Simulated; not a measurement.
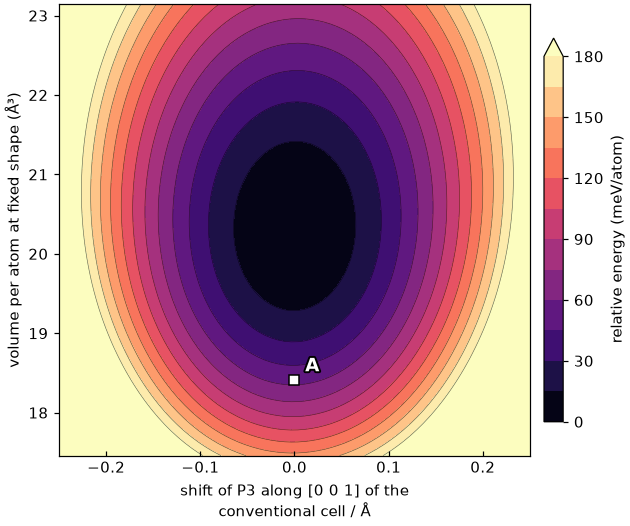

AlGaP2 (P-4m2, No. 115; 4 atoms in the cell). The energy is mapped over a free internal coordinate and the cell. The first coordinate is: shift of P3 along [0 0 1] of the conventional cell, Cartesian (0 0 1), its symmetry partners moved as symmetry demands (measured in the relaxed cell); the second: volume per atom at fixed shape. Nothing is relaxed (all other coordinates fixed). The grid has 7 × 7 points. Points are written as (first, second). Energies are in meV/atom, from the lowest grid point. The calculation used DFT PBEsol, scalar-relativistic, plane waves, PAW. Settings: cutoff 420 eV, k-mesh 8×8×6 in the order of the run's cell vectors, gaussian smearing 0.05 eV, no spin polarisation.

Drawn: filled contours, one colour for all values above the top of the scale, the point A. Between grid points the surface is interpolated.

> Is A at rest? If not, where is it pushed?

A, at (0.000 Å, 18.41 Å³), is not a stationary point. The computed force is 14 meV/atom for each Å towards smaller values of the first coordinate and 65 meV/atom for each Å³ towards larger values of volume per atom at fixed shape.

PAW datasets: the set soft_1.

The run behind this (4 atoms in its input) took 8.7 min (wall time) on one thread of Arm Neoverse V1. Command: `dft run input.yaml --threads 1 --pin off --max-ram 2048MiB --backend cpu --events-out ev --progress --plain --runs-dir out`. The host was shared, so the time is rough. The program was a development build.
